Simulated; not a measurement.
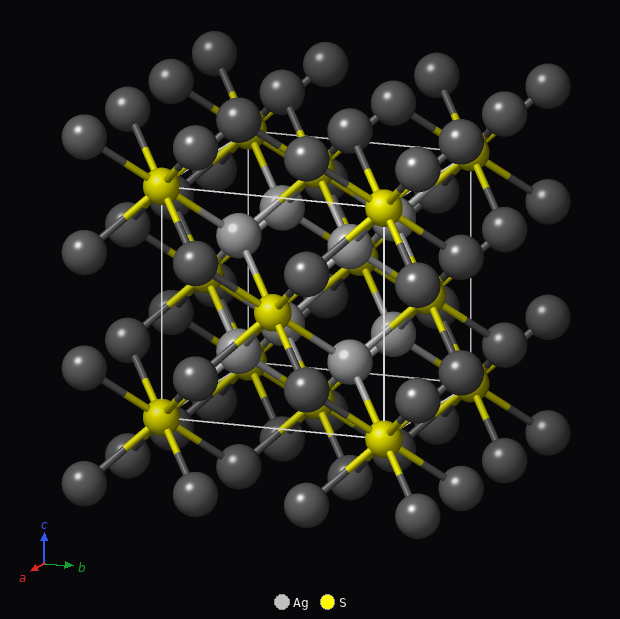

Shown here is a ball-and-stick view of the crystal, taken slightly off an axis. One conventional unit cell is framed, with atoms on its boundary repeated. The first bonded neighbours in the surrounding cells are also shown, in fainter colours.

The bonds drawn are Ag–S up to 3.25 Å (cut-off distances).

**Find the formula by counting the atoms in the cell.**

Ag₂S. The cell holds 8 Ag, 4 S, counting shared atoms by their share.

**What is the name of this structure type?**

Antifluorite.

**What does the coordination shell of Ag look like?**

Each Ag has four S in a tetrahedral arrangement. Some metal-metal contacts may not be counted.

**What extended units do the bonds make?**

The bonds build a three-dimensional framework.

The structure comes from a structure listed in the Materials Project. The cell was then strained or its atoms displaced on purpose. The program was used for an electronic-structure calculation on it.

The PBE single point behind this (3 atoms in its input) needed 13 s of wall time on one thread (processor not recorded). The command was `dft run input.yaml --threads 1 --pin off --max-ram 1331MiB --backend cpu --events-out ev --progress --plain --runs-dir out`. The program was a development build.
